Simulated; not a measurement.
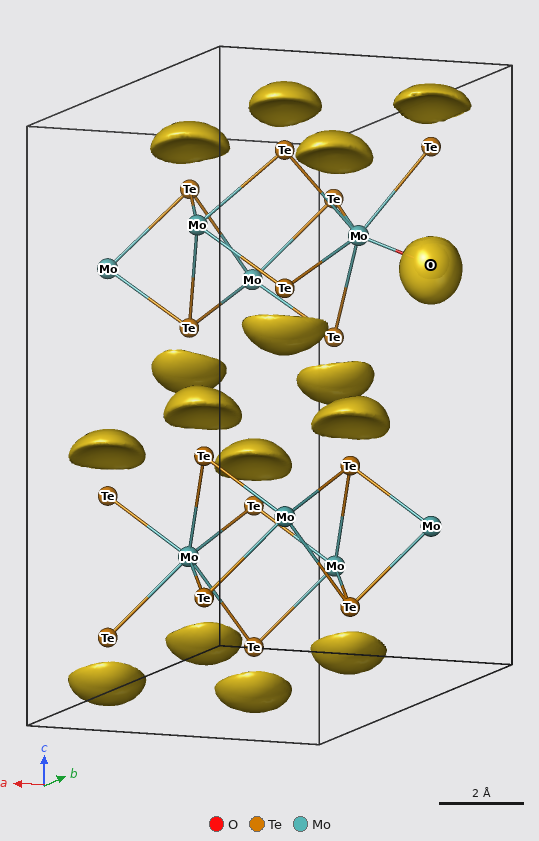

*Te15Mo8O (cell with a defect). Isosurface of the ELF at 0.75 (yellow), seen at an oblique angle. Only the valence region is drawn (cores and ρ < 0.01 e/Å³ removed). Sticks mark near contacts.*

Computed without spin polarisation.

Theory: DFT PBE, scalar-relativistic, plane waves, PAW.

In a PAW calculation such maps are meaningful between the atoms, not at the nuclei.

Input

```
crystal:
  lattice:
    - [-3.5566632816, -6.1603215093, 0.0]
    - [7.1133265633, 1.0e-10, 0.0]
    - [0.0, 0.0, 15.3316105713]
  atoms:
    - { symbol: O, position: [0.1744268018, 0.8353586063, 0.6352581627] }
    - { symbol: Te, position: [0.1666666667, 0.3333333333, 0.6320701713] }
    - { symbol: Te, position: [0.6666666667, 0.8333333333, 0.6320701713] }
    - { symbol: Te, position: [0.6666666667, 0.3333333333, 0.6320701713] }
    - { symbol: Te, position: [0.3333333333, 0.1666666667, 0.1320701713] }
    - { symbol: Te, position: [0.3333333333, 0.6666666667, 0.1320701713] }
    - { symbol: Te, position: [0.8333333333, 0.1666666667, 0.1320701713] }
    - { symbol: Te, position: [0.8333333333, 0.6666666667, 0.1320701713] }
    - { symbol: Te, position: [0.3333333333, 0.1666666667, 0.3679298287] }
    - { symbol: Te, position: [0.3333333333, 0.6666666667, 0.3679298287] }
    - { symbol: Te, position: [0.8333333333, 0.1666666667, 0.3679298287] }
    - { symbol: Te, position: [0.8333333333, 0.6666666667, 0.3679298287] }
    - { symbol: Te, position: [0.1666666667, 0.8333333333, 0.8679298287] }
    - { symbol: Te, position: [0.1666666667, 0.3333333333, 0.8679298287] }
    - { symbol: Te, position: [0.6666666667, 0.8333333333, 0.8679298287] }
    - { symbol: Te, position: [0.6666666667, 0.3333333333, 0.8679298287] }
    - { symbol: Mo, position: [0.1666666667, 0.8333333333, 0.25] }
    - { symbol: Mo, position: [0.1666666667, 0.3333333333, 0.25] }
    - { symbol: Mo, position: [0.6666666667, 0.8333333333, 0.25] }
    - { symbol: Mo, position: [0.6666666667, 0.3333333333, 0.25] }
    - { symbol: Mo, position: [0.3267195093, 0.15550425, 0.7470271993] }
    - { symbol: Mo, position: [0.328639084, 0.6683238108, 0.7526182845] }
    - { symbol: Mo, position: [0.8333333333, 0.1666666667, 0.75] }
    - { symbol: Mo, position: [0.8427608573, 0.6718429507, 0.750153999] }
  host:
    lattice:
      - [3.5566632817, 0.0, 0.0]
      - [-1.7783316409, 3.0801607546, 0.0]
      - [0.0, 0.0, 15.3316105713]
    atoms:
      - { symbol: Te, position: [0.3333333333, 0.6666666667, 0.6320701713] }
      - { symbol: Te, position: [0.6666666667, 0.3333333333, 0.1320701713] }
      - { symbol: Te, position: [0.6666666667, 0.3333333333, 0.3679298287] }
      - { symbol: Te, position: [0.3333333333, 0.6666666667, 0.8679298287] }
      - { symbol: Mo, position: [0.3333333333, 0.6666666667, 0.25] }
      - { symbol: Mo, position: [0.6666666667, 0.3333333333, 0.75] }
basis:
  ecutwfc: 420
  xc_grid: 2
kpoints:
  mp_grid: { grid: [2, 2, 2], shift: [0.0, 0.0, 0.0] }
hamiltonian:
  xc: pbe
scf:
  occupations: { method: gaussian, width: 0.01 }
output:
  forces: true
  stress: false
  eigenvalues: true
  charged_corrections:
    defect_position: [0.16666667, 0.83333333, 0.63207017]
    epsilon: [[19.933, 0.0, 0.0], [0.0, 19.933, 0.0], [0.0, 0.0, 6.4737]]
  write_density: true
  write_potential: true
  elf: true
  volumetric_format: npy
relax:
  adjacent_minimum: "off"
  f_tol: 0.025
  max_steps: 45
```

Command:

```sh
dft run input.yaml --threads 4 --pin off --max-ram 10240MiB --backend cpu --events-out ev --progress --plain --runs-dir out
```

The fields are those of the run's last geometry, not of the input's.

Q: Identify the bonds, lone pairs and shells in this picture.

A: The ELF exceeds this value in 15 lobes on Te, pointing away from the bonds (lone pairs) and one region wrapped around O (its valence shell), counted in one cell of 24 atoms. Any copies at cell faces, edges or corners count once. Profiles from the grid: Mo–O (2.09 Å): the ELF peaks at about 0.80 in the valence shell of O, 0.6 Å from its nucleus, and drops to about 0.20 between the two atoms (no localised pair shows between them). Te–Mo (2.73 Å): the ELF peaks at about 0.65 in the valence shell of Te, 1.2 Å from its nucleus, and is about 0.55 at the midpoint.

Q: Does the calculation make it a metal, or give it a gap?

A: It is gapped, with a Kohn–Sham gap of 0.62 eV at the computed k-points, an upper bound to the gap of this method.

Timing: the PBE relaxation behind this (24 atoms in its input) took 2 min of wall time on 4 threads of Intel Xeon Platinum 8488C (Sapphire Rapids), with a peak memory of 3.2 GiB. The machine was shared, and the program was a development build.
